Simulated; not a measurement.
Ba: several calculations on one system

## 1. A change

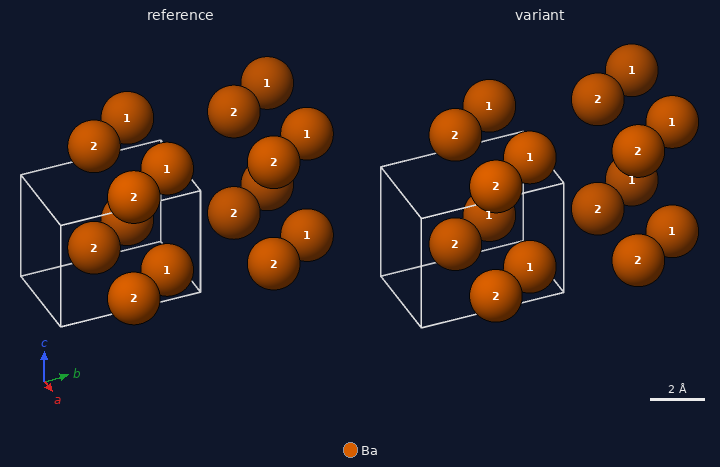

Left: a symmetric starting cell of Ba. Right: the same structure after one change, at the same scale. Style: spheres-only. Shown: the cell of the calculation, repeated 2 × 2 × 2 with one cell outlined, slightly off an axis.

These are results of DFT PBE, scalar-relativistic, plane waves, PAW, not measurements. Settings: plane-wave cutoff 420 eV; k-point mesh 9 × 9 × 12; occupations gaussian; smearing width 0.1 eV; no spin polarisation.

Which change leads from the left to the right?

The cell is strained by +7.8 % along c and +1.8 % across it (volume +11.9 %), the atoms keeping their fractional coordinates. No relaxation follows. The starting cell wasn't computed here and needn't be at equilibrium, so the pressure needn't be due to the change alone.

And its effect?

The pressure is −0.1 GPa (not all of it need come from the change, since the unchanged cell can be under pressure at this level too). The principal stresses (compression positive) are −1.0 GPa along c and 0.3 GPa across it. All forces vanish by symmetry. Among the bonded contacts that change: Ba–Ba 3.909 → 4.216 Å, Ba–Ba 4.039 → 4.114 Å. The space group stays P6/mmm (No. 191).

## 2. A change

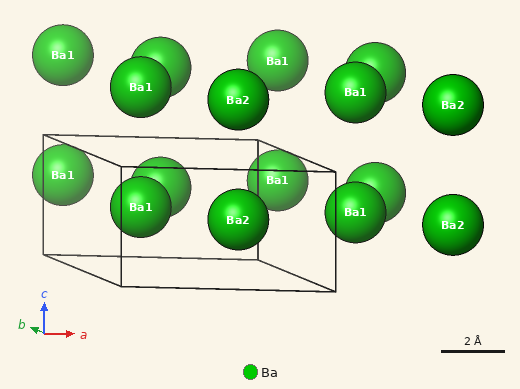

The starting point is a symmetric starting cell of Ba. The picture is a spheres-only view of the cell of the calculation, repeated 2 × 2 × 2 with one cell outlined, seen slightly off an axis.

Level of theory: DFT r2SCAN, scalar-relativistic, plane waves, PAW. Settings: plane-wave cutoff 500 eV; k-point mesh 9 × 9 × 12; occupations gaussian; smearing width 0.1 eV; no spin polarisation.

The variant: All lengths are scaled by +1.5 % (volume +4.4 %), the atoms keeping their fractional coordinates. No relaxation follows. The starting cell wasn't computed here and needn't be at equilibrium, so the pressure needn't be due to the change alone.

### Predict the response.

The pressure is −0.1 GPa (not all of it need come from the change, since the unchanged cell can be under pressure at this level too). The principal stresses (compression positive) are −0.5 GPa along c and 0.1 GPa across it. All forces vanish by symmetry. Near-neighbour distances before and after: Ba–Ba 4.039 → 4.098 Å, Ba–Ba 3.909 → 3.966 Å. The space group stays P6/mmm (No. 191).

Drawn alike, the variant:

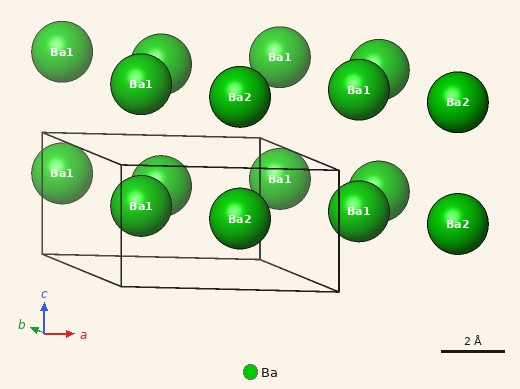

## 3. Distortion

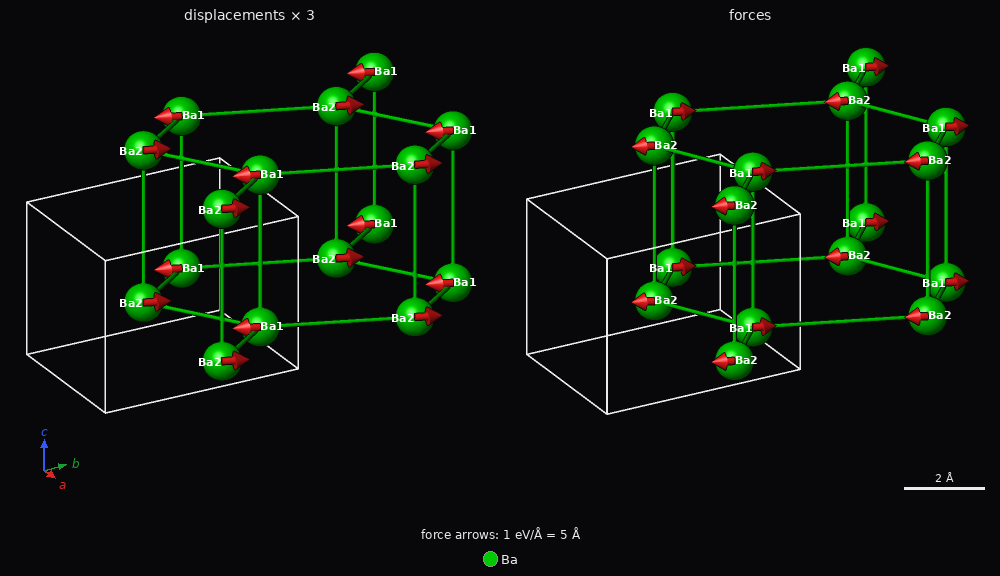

Left: a symmetric starting cell of Ba, with red arrows for the displacements applied to it (without the part that the change of the cell carries along). Right: the displaced structure with the computed forces. Besides, the cell is strained by +0.5 % along [1 2 0] and +2.0 % across it (volume +4.6 %). A ball-and-stick model of the cell of the calculation, repeated 2 × 2 × 2 with one cell outlined, seen slightly off an axis.

Theory: DFT PBE, scalar-relativistic, plane waves, PAW. Settings: plane-wave cutoff 420 eV; k-point mesh 6 × 6 × 10; occupations gaussian; smearing width 0.1 eV; no spin polarisation.

Where do the forces point?

Atoms are displaced by 0.25 Å relative to the cell: Ba1 0.25 Å along [−1 −2 0]. No relaxation follows. The starting cell wasn't computed here and needn't be at equilibrium, so the pressure needn't be due to the change alone. The pressure is 0.1 GPa (not all of it need come from the change, since the unchanged cell can be under pressure at this level too). The principal stresses (compression positive) are 1.2 GPa along a, −0.1 GPa along c, −0.7 GPa along [1 2 0]. The largest forces, 0.13 eV/Å, act on Ba1 and Ba2; on Ba1 it points along [1 2 0]. The forces point straight back along the displacements (cosine −1.00). Among the bonded contacts that change: Ba–Ba 4.039 → 3.882 to 4.563 Å, Ba–Ba 3.909 → 3.988 Å. The space group (tolerance 0.01 Å) goes from P6/mmm (No. 191) to Cmmm (No. 65).

Wall time of the runs with 2 atoms in the input: PBE single point (2 runs), 22 to 27 s each; r2SCAN single point, 56 s. They ran on one thread (processor not recorded). Launch command: `dft run input.yaml --threads 1 --pin off --max-ram 1331MiB --backend cpu --events-out ev --progress --plain --runs-dir out`. The times give a sense of scale, and aren't a controlled comparison. The program was a development build.
